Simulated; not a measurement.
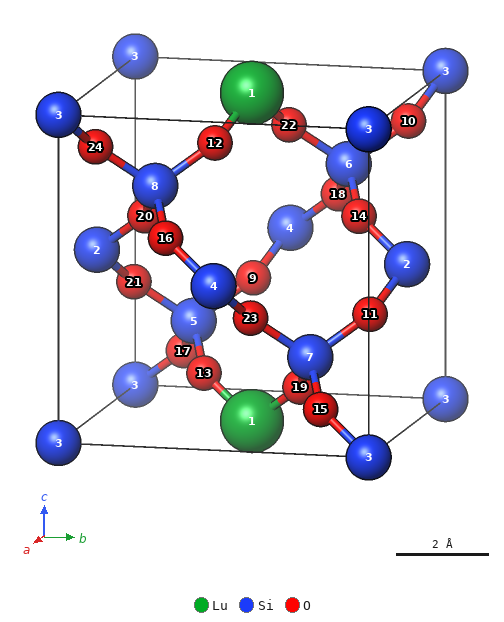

Figure 1. The structure as given in the input (ball-and-stick view of the cell of the calculation, seen slightly off an axis; atoms are numbered from 1 in the order of the input).

# LuSi7O16: geometry relaxation (part 1 of 4)

System: LuSi7O16 (defect cell, 24 atoms in the cell).
Method: DFT r2SCAN, scalar-relativistic, plane waves, PAW, spin-polarised.

The structure derives from a Materials Project entry. It belongs to a series of runs on one base structure; here: Lu_Si, charge +0, atoms relaxed at the host's cell. Figures and captions count atoms from 1; the log counts them from 0 in places.

**What the program printed**
```
Lu: projections on atomic orbitals take those of the free atom [Kr 4d10] 4f14 5s2 5p6 5d1 6s2, of charge +0.00 (hamiltonian.pseudopotentials.projection_atoms); the dataset's partial waves leave at most 5.1e-5 of an orbital's norm unspanned inside its sphere
Engine: dft, aarch64-unknown-linux-gnu
Pseudopotentials: kind: paw
Pseudopotential: Lu, paw, valence charge 25, recommended cutoff 500 eV (meta_gga), Lu.paw
Pseudopotential: Si, paw, valence charge 4, recommended cutoff 500 eV (meta_gga), Si.paw
Pseudopotential: O, paw, valence charge 6, recommended cutoff 500 eV (meta_gga), O.paw
Functional definition: r2SCAN
  parameter k0 = 0.174
  parameter k1 = 0.065
  parameter a1 = 4.9479
  exchange = r2scan_x(k0 = k0, k1 = k1, a1 = a1)
  correlation = r2scan_c
Crystal: 24 atoms, lattice volume = 358.435 Å³
Basis set: ecut = 500 eV, 9111 PW (Γ), exchange–correlation on 162×162×162 points (27 copies of the dense FFT grid, shifted against one another)
Bands: 99, of which v1, the nominal top of the filled ones, is band 75 counted from 1 (74 counted from 0)
Symmetry: 4 space group operations
Space group: P-4 (ITA 81), of the structure as read, at distance tolerance 7.1e-5 Å
Magnetic group: BNS 81.33 (UNI 693), of the structure as read, at distance tolerance 7.1e-5 Å
k-points: 1 of 8 (time reversal used)
Non-local potential: Lu, projectors of the file, l = 0: 3, l = 1: 2, l = 2: 2, l = 3: 3
Non-local potential: Si, projectors of the file, l = 0: 2, l = 1: 2, l = 2: 2
Non-local potential: O, projectors of the file, l = 0: 2, l = 1: 2, l = 2: 1
PAW form: soft (Blöchl's): semilocal exchange-correlation on the pseudo side does not see the compensation charge
PAW frozen core: Lu, regenerated for the run's functional (the file was generated under x = pbe(κ = 0.804, μ = 0.2195149727645171), c = pbe(β = 0.06672455060314922))
PAW frozen core: Si, regenerated for the run's functional (the file was generated under x = pbe(κ = 0.804, μ = 0.2195149727645171), c = pbe(β = 0.06672455060314922))
PAW frozen core: O, regenerated for the run's functional (the file was generated under x = pbe(κ = 0.804, μ = 0.2195149727645171), c = pbe(β = 0.06672455060314922))
PAW one-centre angular grid: Lu, 974 points (default); XC on 160 Gauss nodes
PAW one-centre angular grid: Si, 302 points (default); XC on 160 Gauss nodes
PAW one-centre angular grid: O, 302 points (default); XC on 160 Gauss nodes
Initial density: superposition of atomic densities (chi_scale 0.1, normalization cell, long waves kept (reshape's long-wave potential 0.41 eV rms))
Starting moments: Σ|m| = 1 μB on 5 of 24 sites
Initial wavefunctions: pseudopotential atomic-orbital guess
Functional: x = r2scan, c = r2scan; τ floored in thin density (d = 2e-4 eV/Å³)
SCF iter   1: F=-28268.494703 eV  HF=-28365.802898 eV  |F-HF|=9.73e1  |Δ(HF+E_count)|=         —  Δρ=7.34e-2 (↑6.36e-2 ↓7.34e-2)  dr2=1.14e2  dr2_τ=2.38e0  dr2_m=1.67e-1  M=0.045 μB ∫|m|=0.180 μB  β_m=0.30  ethr=3.10e-3  ⟨swp⟩=6.0  Hψ=878  notcnv=0  defer=20
preconditioner: auto → none  [metal: Δε(μ)=0.002 eV  Ē_g=18.669 eV  σ=0.020 eV  W_gap=0.05  n_scr=80 (ndim 8)  ℏωp=23.3 eV  f_vac=0.157  D(μ)=56.33/eV (n_scr^D=928)  sad-step TF]
SCF iter   2: F=-28296.055004 eV  HF=-28347.908409 eV  |F-HF|=5.19e1  |Δ(HF+E_count)|=    1.79e1  Δρ=4.85e-2 (↑4.18e-2 ↓4.85e-2)  dr2=6.41e1  dr2_τ=1.69e-1  dr2_m=8.52e-2  M=0.141 μB ∫|m|=0.239 μB  β_m=0.30  ethr=3.10e-3  ⟨swp⟩=4.0  Hψ=428  notcnv=0  defer=30  κ⁻¹=1.0e0(r=1)
SCF iter   3: F=-28322.427952 eV  HF=-28329.014736 eV  |F-HF|=6.59e0  |Δ(HF+E_count)|=    1.89e1  Δρ=4.03e-2 (↑2.20e-2 ↓4.03e-2)  dr2=6.35e0  dr2_τ=2.85e-1  dr2_m=8.12e-1  M=0.999 μB ∫|m|=1.031 μB  β_m=0.30  ethr=3.10e-3  ⟨swp⟩=5.0  Hψ=556  notcnv=0  defer=40  κ⁻¹=2.9e-2(r=2)
SCF iter   4: F=-28324.671290 eV  HF=-28329.319304 eV  |F-HF|=4.65e0  |Δ(HF+E_count)|=   3.05e-1  Δρ=2.09e-2 (↑1.31e-2 ↓2.09e-2)  dr2=4.35e0  dr2_τ=5.45e-2  dr2_m=1.15e-1  M=1.000 μB ∫|m|=1.013 μB  β_m=0.30  ethr=3.10e-3  ⟨swp⟩=5.0  Hψ=428  notcnv=0  defer=40  κ⁻¹=2.5e-2(r=3)
SCF iter   5: F=-28328.226446 eV  HF=-28328.917875 eV  |F-HF|=6.91e-1  |Δ(HF+E_count)|=   4.01e-1  Δρ=2.57e-2 (↑7.78e-3 ↓2.57e-2)  dr2=2.03e0  dr2_τ=1.66e-2  dr2_m=4.90e-1  M=1.000 μB ∫|m|=1.052 μB  β_m=0.30  ethr=2.92e-3  ⟨swp⟩=2.0  Hψ=394  notcnv=0  defer=40  κ⁻¹=8.5e-3(r=4)
SCF iter   6: F=-28328.263677 eV  HF=-28329.516665 eV  |F-HF|=1.25e0  |Δ(HF+E_count)|=   5.99e-1  Δρ=2.32e-2 (↑3.88e-3 ↓2.32e-2)  dr2=1.98e0  dr2_τ=1.61e-2  dr2_m=3.74e-1  M=1.000 μB ∫|m|=1.053 μB  β_m=0.30  ethr=1.36e-3  ⟨swp⟩=2.5  Hψ=395  notcnv=0  defer=40  κ⁻¹=2.8e-4(r=5)
SCF iter   7: F=-28329.255622 eV  HF=-28329.593292 eV  |F-HF|=3.38e-1  |Δ(HF+E_count)|=   7.66e-2  Δρ=1.20e-2 (↑1.22e-3 ↓1.20e-2)  dr2=4.41e-1  dr2_τ=6.27e-3  dr2_m=1.16e-1  M=1.000 μB ∫|m|=1.046 μB  β_m=0.30  ethr=1.33e-3  ⟨swp⟩=2.0  Hψ=257  notcnv=0  defer=40  κ⁻¹=4.8e-5(r=6)
SCF iter   8: F=-28329.341731 eV  HF=-28329.598589 eV  |F-HF|=2.57e-1  |Δ(HF+E_count)|=   5.30e-3  Δρ=9.20e-3 (↑1.36e-3 ↓9.20e-3)  dr2=2.90e-1  dr2_τ=2.20e-3  dr2_m=5.62e-2  M=1.000 μB ∫|m|=1.045 μB  β_m=1.20  ethr=2.96e-4  ⟨swp⟩=1.5  Hψ=237  notcnv=0  defer=40
Mixer restart at iter 8: flushing history
spin-set hold released at iteration 8 (site moments contracting): the magnetisation degrees of freedom join the quasi-Newton model from the next iteration; the mixer history was flushed
SCF iter   9: F=-28329.100762 eV  HF=-28329.612194 eV  |F-HF|=5.11e-1  |Δ(HF+E_count)|=   1.36e-2  Δρ=1.01e-2 (↑2.21e-3 ↓1.01e-2)  dr2=2.90e-1  dr2_τ=1.91e-3  dr2_m=1.13e-1  M=1.000 μB ∫|m|=1.043 μB  β_m=1.20  ethr=1.95e-4  ⟨swp⟩=3.5  Hψ=334  notcnv=0  defer=40  κ⁻¹=1.0e0(r=1)
SCF iter  10: F=-28329.559138 eV  HF=-28329.570153 eV  |F-HF|=1.10e-2  |Δ(HF+E_count)|=   4.20e-2  Δρ=2.94e-3 (↑1.31e-3 ↓2.94e-3)  dr2=3.12e-2  dr2_τ=2.39e-4  dr2_m=3.69e-3  M=1.000 μB ∫|m|=1.055 μB  β_m=1.20  ethr=1.94e-4  ⟨swp⟩=2.5  Hψ=334  notcnv=0  defer=40  κ⁻¹=3.2e-3(r=2)
SCF iter  11: F=-28329.569565 eV  HF=-28329.571702 eV  |F-HF|=2.14e-3  |Δ(HF+E_count)|=   1.55e-3  Δρ=1.56e-3 (↑7.61e-4 ↓1.56e-3)  dr2=9.10e-3  dr2_τ=7.18e-5  dr2_m=8.35e-4  M=1.000 μB ∫|m|=1.054 μB  β_m=1.20  ethr=2.10e-5  ⟨swp⟩=2.5  Hψ=176  notcnv=0  defer=40  κ⁻¹=6.2e-4(r=3)
SCF iter  12: F=-28329.574040 eV  HF=-28329.573896 eV  |F-HF|=1.44e-4  |Δ(HF+E_count)|=   2.19e-3  Δρ=3.17e-4 (↑1.81e-4 ↓3.17e-4)  dr2=3.06e-4  dr2_τ=5.53e-6  dr2_m=3.28e-5  M=1.000 μB ∫|m|=1.053 μB  β_m=1.20  ethr=6.10e-6  ⟨swp⟩=2.0  Hψ=316  notcnv=0  defer=40  κ⁻¹=9.1e-5(r=4)
SCF iter  13: F=-28329.574099 eV  HF=-28329.574075 eV  |F-HF|=2.42e-5  |Δ(HF+E_count)|=   1.80e-4  Δρ=1.80e-4 (↑9.08e-5 ↓1.80e-4)  dr2=1.02e-4  dr2_τ=1.03e-6  dr2_m=9.92e-6  M=1.000 μB ∫|m|=1.052 μB  β_m=1.20  ethr=2.06e-7  ⟨swp⟩=2.0  Hψ=198  notcnv=0  defer=40  κ⁻¹=1.6e-5(r=5)
SCF iter  14: F=-28329.574142 eV  HF=-28329.574133 eV  |F-HF|=8.92e-6  |Δ(HF+E_count)|=   5.79e-5  Δρ=6.48e-5 (↑3.85e-5 ↓6.48e-5)  dr2=1.47e-5  dr2_τ=1.82e-7  dr2_m=1.40e-6  M=1.000 μB ∫|m|=1.052 μB  β_m=1.20  ethr=1.51e-8  ⟨swp⟩=23.5  Hψ=2324  notcnv=0  κ⁻¹=2.8e-6(r=6)
iter 15 did not close the SCF: its close was put off for a magnetic moment that had not settled (scf_convergence_deferred on its scf_iter line)
SCF iter  15: F=-28329.574145 eV  HF=-28329.574145 eV  |F-HF|=3.30e-7  |Δ(HF+E_count)|=   1.23e-5  Δρ=4.01e-5 (↑1.29e-5 ↓4.01e-5)  dr2=5.83e-6  dr2_τ=3.50e-8  dr2_m=7.65e-7  M=1.000 μB ∫|m|=1.052 μB  β_m=1.20  ethr=9.85e-9  ⟨swp⟩=11.5  Hψ=1657  notcnv=0  κ⁻¹=4.3e-7(r=7)
SCF iter  16: F=-28329.574149 eV  HF=-28329.574148 eV  |F-HF|=6.21e-7  |Δ(HF+E_count)|=   2.70e-6  Δρ=1.26e-5 (↑5.02e-6 ↓1.26e-5)  dr2=5.97e-7  dr2_τ=2.66e-9  dr2_m=7.36e-8  M=1.000 μB ∫|m|=1.052 μB  ethr=3.91e-9  ⟨swp⟩=9.5  Hψ=1485  notcnv=0
SCF 1 converged in 16 iterations: F = -28329.574149 eV  dr2 = 5.97e-7
  greatest PAW one-centre occupation: 0.999 electrons in one spin orbital (limit 2), on the Lu atom at site 0 (counted from 0), in its partial waves of l = 0
relax step   1: F+E_penalty+E_count = -28329.57414858 eV  Δ(F+E_penalty+E_count) = +0.000e0 eV  max|allowed force component| = 1.618e1 eV/Å  Δτ_max = 0.0000 Å  (16 SCF iters, dr2 threshold 2.25e-5 eV, accepted)
Initial density: handed on by an earlier stage of this run
Starting moments: Σ|m| = 1 μB on 5 of 24 sites; this step starts from the density that it was given
Initial wavefunctions: those handed on with the density
iter 1 solved again at ethr=1.32e-3 eV; its pass at ethr=3.10e-3 eV (dr2=1.96e0 eV) is discarded
SCF iter   1: F=-28338.503002 eV  HF=-28339.985842 eV  |F-HF|=1.48e0  |Δ(HF+E_count)|=         —  Δρ=1.24e-2 (↑1.11e-2 ↓1.24e-2)  dr2=1.97e0  dr2_τ=2.31e0  dr2_m=2.72e-2  M=1.000 μB ∫|m|=1.061 μB  β_m=1.20  ethr=1.32e-3  ⟨swp⟩=1.0  Hψ=918  notcnv=0  defer=35
preconditioner: auto → Resta (q_TF=auto, 2.357 Å⁻¹)  ε∞=2.8  [insulator: Δε(μ)=0.342 eV  Ē_g=17.487 eV  σ=0.020 eV  W_gap=1.00  n_scr=80 (ndim 8)  ℏωp=23.8 eV  f_vac=0.270  D(μ)=0.00/eV (n_scr^D=0)  ε∞_Penn≈2.8]
spin=Collinear: Resta preconditioning applied to the charge; magnetization (m = ρ↑ − ρ↓) channel mixes plain (no charge-response kernel on spin).
SCF iter   2: F=-28339.114337 eV  HF=-28339.529893 eV  |F-HF|=4.16e-1  |Δ(HF+E_count)|=   4.56e-1  Δρ=1.24e-2 (↑7.33e-3 ↓1.24e-2)  dr2=6.09e-1  dr2_τ=9.18e-3  dr2_m=8.14e-2  M=1.000 μB ∫|m|=1.049 μB  β_m=1.20  ethr=1.32e-3  ⟨swp⟩=2.5  Hψ=324  notcnv=0  defer=35  κ⁻¹=1.0e0(r=1)
SCF iter   3: F=-28338.577283 eV  HF=-28339.474423 eV  |F-HF|=8.97e-1  |Δ(HF+E_count)|=   5.55e-2  Δρ=1.36e-2 (↑5.77e-3 ↓1.36e-2)  dr2=8.82e-1  dr2_τ=4.67e-3  dr2_m=1.90e-1  M=1.000 μB ∫|m|=1.088 μB  β_m=1.20  ethr=4.09e-4  ⟨swp⟩=2.5  Hψ=344  notcnv=0  defer=40  κ⁻¹=2.9e-1(r=2)
SCF iter   4: F=-28339.395937 eV  HF=-28339.429213 eV  |F-HF|=3.33e-2  |Δ(HF+E_count)|=   4.52e-2  Δρ=4.86e-3 (↑4.29e-3 ↓4.86e-3)  dr2=1.67e-1  dr2_τ=2.06e-3  dr2_m=2.64e-3  M=1.000 μB ∫|m|=1.067 μB  β_m=1.20  ethr=4.09e-4  ⟨swp⟩=2.5  Hψ=267  notcnv=0  defer=40  κ⁻¹=1.0e-2(r=3)
SCF iter   5: F=-28339.386947 eV  HF=-28339.433323 eV  |F-HF|=4.64e-2  |Δ(HF+E_count)|=   4.11e-3  Δρ=3.79e-3 (↑1.07e-3 ↓3.79e-3)  dr2=6.51e-2  dr2_τ=2.46e-4  dr2_m=9.45e-3  M=1.000 μB ∫|m|=1.074 μB  β_m=1.20  ethr=1.12e-4  ⟨swp⟩=3.0  Hψ=385  notcnv=0  defer=40  κ⁻¹=3.4e-4(r=4)
SCF iter   6: F=-28339.421264 eV  HF=-28339.433439 eV  |F-HF|=1.22e-2  |Δ(HF+E_count)|=   1.17e-4  Δρ=2.05e-3 (↑6.64e-4 ↓2.05e-3)  dr2=2.00e-2  dr2_τ=9.68e-5  dr2_m=2.67e-3  M=1.000 μB ∫|m|=1.076 μB  β_m=1.20  ethr=4.37e-5  ⟨swp⟩=2.0  Hψ=165  notcnv=0  defer=40  κ⁻¹=2.8e-4(r=5)
SCF iter   7: F=-28339.435103 eV  HF=-28339.434586 eV  |F-HF|=5.17e-4  |Δ(HF+E_count)|=   1.15e-3  Δρ=2.15e-4 (↑2.02e-4 ↓2.15e-4)  dr2=4.55e-4  dr2_τ=9.51e-6  dr2_m=5.06e-6  M=1.000 μB ∫|m|=1.081 μB  β_m=1.20  ethr=1.34e-5  ⟨swp⟩=2.0  Hψ=283  notcnv=0  defer=40  κ⁻¹=8.1e-5(r=6)
SCF iter   8: F=-28339.434405 eV  HF=-28339.435117 eV  |F-HF|=7.12e-4  |Δ(HF+E_count)|=   5.31e-4  Δρ=5.34e-4 (↑1.27e-4 ↓5.34e-4)  dr2=1.24e-3  dr2_τ=4.72e-6  dr2_m=1.79e-4  M=1.000 μB ∫|m|=1.082 μB  β_m=1.20  ethr=3.05e-7  ⟨swp⟩=2.0  Hψ=307  notcnv=0  defer=40  κ⁻¹=1.0e-5(r=7)
SCF iter   9: F=-28339.435253 eV  HF=-28339.435235 eV  |F-HF|=1.82e-5  |Δ(HF+E_count)|=   1.18e-4  Δρ=2.04e-4 (↑7.30e-5 ↓2.04e-4)  dr2=2.13e-4  dr2_τ=1.30e-6  dr2_m=2.20e-5  M=1.000 μB ∫|m|=1.082 μB  β_m=1.20  ethr=3.05e-7  ⟨swp⟩=2.0  Hψ=194  notcnv=0  defer=40  κ⁻¹=4.3e-6(r=8)
SCF iter  10: F=-28339.435289 eV  HF=-28339.435372 eV  |F-HF|=8.36e-5  |Δ(HF+E_count)|=   1.37e-4  Δρ=1.64e-4 (↑3.22e-5 ↓1.64e-4)  dr2=1.14e-4  dr2_τ=3.16e-7  dr2_m=1.75e-5  M=1.000 μB ∫|m|=1.082 μB  β_m=1.20  ethr=1.43e-7  ⟨swp⟩=1.5  Hψ=159  notcnv=0  defer=40  κ⁻¹=1.7e-6(r=8)
iter 11 did not close the SCF: its close was put off for a magnetic moment that had not settled (scf_convergence_deferred on its scf_iter line)
SCF iter  11: F=-28339.435391 eV  HF=-28339.435391 eV  |F-HF|=1.34e-7  |Δ(HF+E_count)|=   1.93e-5  Δρ=4.98e-5 (↑1.62e-5 ↓4.98e-5)  dr2=1.14e-5  dr2_τ=8.03e-8  dr2_m=1.59e-6  M=1.000 μB ∫|m|=1.082 μB  β_m=1.20  ethr=6.71e-8  ⟨swp⟩=21.0  Hψ=2026  notcnv=0  κ⁻¹=1.2e-6(r=8)
iter 12 did not close the SCF: its close was put off for a magnetic moment that had not settled (scf_convergence_deferred on its scf_iter line)
SCF iter  12: F=-28339.435395 eV  HF=-28339.435397 eV  |F-HF|=1.98e-6  |Δ(HF+E_count)|=   5.36e-6  Δρ=4.48e-5 (↑1.09e-5 ↓4.48e-5)  dr2=8.18e-6  dr2_τ=3.69e-8  dr2_m=1.30e-6  M=1.000 μB ∫|m|=1.082 μB  β_m=1.20  ethr=7.62e-9  ⟨swp⟩=9.0  Hψ=1421  notcnv=0  κ⁻¹=9.6e-7(r=8)
SCF iter  13: F=-28339.435396 eV  HF=-28339.435401 eV  |F-HF|=5.35e-6  |Δ(HF+E_count)|=   4.69e-6  Δρ=4.06e-5 (↑6.60e-6 ↓4.06e-5)  dr2=6.67e-6  dr2_τ=1.61e-8  dr2_m=1.03e-6  M=1.000 μB ∫|m|=1.082 μB  ethr=5.49e-9  ⟨swp⟩=9.0  Hψ=1435  notcnv=0
SCF 2 converged in 13 iterations: F = -28339.435396 eV  dr2 = 6.67e-6
  greatest PAW one-centre occupation: 0.998 electrons in one spin orbital (limit 2), on the Lu atom at site 0 (counted from 0), in its partial waves of l = 0
relax step   2: F+E_penalty+E_count = -28339.43539612 eV  Δ(F+E_penalty+E_count) = -9.861e0 eV  max|allowed force component| = 4.064e0 eV/Å  Δτ_max = 0.1943 Å  (13 SCF iters, dr2 threshold 1.00e-4 eV, accepted)
[... from here on the SCF iterations and repeated set-up lines of each step are left out, up to the last step ...]
SCF 3 converged in 36 iterations: F = -28341.298175 eV  dr2 = 1.31e-6
relax step   3: F+E_penalty+E_count = -28341.29817519 eV  Δ(F+E_penalty+E_count) = -1.863e0 eV  max|allowed force component| = 1.302e0 eV/Å  Δτ_max = 0.1315 Å  (36 SCF iters, dr2 threshold 1.00e-4 eV, accepted)
SCF 4 converged in 10 iterations: F = -28341.883303 eV  dr2 = 8.55e-7
relax step   4: F+E_penalty+E_count = -28341.88330329 eV  Δ(F+E_penalty+E_count) = -5.851e-1 eV  max|allowed force component| = 6.968e-1 eV/Å  Δτ_max = 0.1182 Å  (10 SCF iters, dr2 threshold 1.00e-4 eV, accepted)
SCF 5 converged in 10 iterations: F = -28342.268764 eV  dr2 = 1.76e-6
relax step   5: F+E_penalty+E_count = -28342.26876438 eV  Δ(F+E_penalty+E_count) = -3.855e-1 eV  max|allowed force component| = 1.645e-1 eV/Å  Δτ_max = 0.2000 Å  (10 SCF iters, dr2 threshold 4.98e-5 eV, accepted)
SCF 6 converged in 11 iterations: F = -28342.331471 eV  dr2 = 5.13e-7
relax step   6: F+E_penalty+E_count = -28342.33147139 eV  Δ(F+E_penalty+E_count) = -6.271e-2 eV  max|allowed force component| = 1.364e-1 eV/Å  Δτ_max = 0.2000 Å  (11 SCF iters, dr2 threshold 1.69e-6 eV, accepted)
SCF 7 converged in 11 iterations: F = -28342.358287 eV  dr2 = 1.70e-7
relax step   7: F+E_penalty+E_count = -28342.35828701 eV  Δ(F+E_penalty+E_count) = -2.682e-2 eV  max|allowed force component| = 1.010e-1 eV/Å  Δτ_max = 0.1357 Å  (11 SCF iters, dr2 threshold 1.16e-6 eV, accepted)
SCF 8 converged in 10 iterations: F = -28342.424267 eV  dr2 = 8.85e-7
relax step   8: F+E_penalty+E_count = -28342.42426657 eV  Δ(F+E_penalty+E_count) = -6.598e-2 eV  max|allowed force component| = 4.871e-1 eV/Å  Δτ_max = 0.2000 Å  (10 SCF iters, dr2 threshold 5.60e-6 eV, accepted)
SCF 9 converged in 8 iterations: F = -28342.348769 eV  dr2 = 2.46e-5
```

The r2SCAN relaxation behind this (24 atoms in its input) took 2.2 min on 8 threads of Arm Neoverse V1, with a peak memory of 1.2 GiB. The command was `dft run input.yaml --threads 8 --pin off --max-ram 14336MiB --backend cpu --events-out ev --progress --plain --runs-dir out`. The machine was shared with other jobs. The program was a development build.
